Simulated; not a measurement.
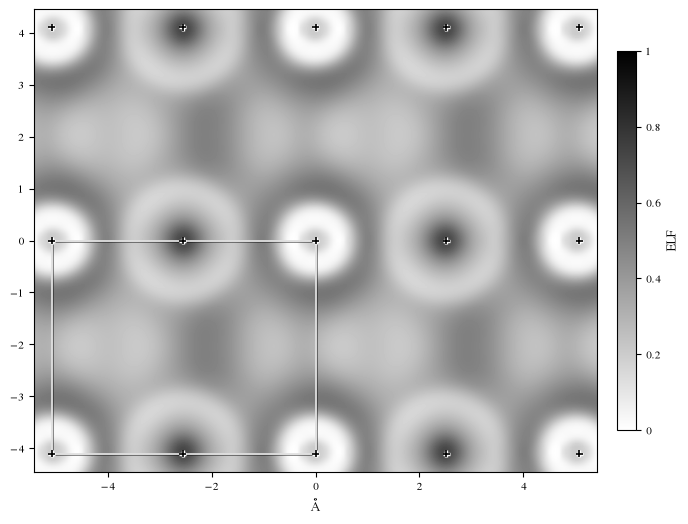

The ELF on a plane through atoms (crosses mark nuclei in the plane).

Theory: DFT PBE, scalar-relativistic, plane waves, PAW.

Candidates:
A. AlNi$_{2}$, a = 4.10 Å, b = 4.10 Å, c = 5.07 Å, α = 90.00°, β = 90.00°, γ = 120.00°. Space group P-3m1; a structure from a database of computed crystals, not necessarily the ambient phase; changed on purpose from its base cell (volume × 1.06, shape and atoms relaxed); computed pressure about −9 GPa in this cell; computed without spin polarisation.
B. GaSb (interface cell), a = 4.39 Å, b = 4.39 Å, c = 12.62 Å, α = 90.00°, β = 90.00°, γ = 90.00°. 

Q: Which candidate gave the map?

A: Candidate A: AlNi$_{2}$ on the (11̄0) plane of the conventional cell, which holds Al and Ni. Al–Ni (2.51 Å): the ELF is about 0.35 at the midpoint. Al–Ni (2.56 Å): the ELF is about 0.40 at the midpoint.

Wall time of the runs: PBE single point (8 atoms), 69 s on 2 threads of Intel Xeon 6975P-C (Granite Rapids); PBE fixed-volume relaxation (6 atoms), 79 s on one thread of AMD EPYC 7R43 (Zen 3). Each time covers all that its run computed. The hosts were shared, and the program was a development build.
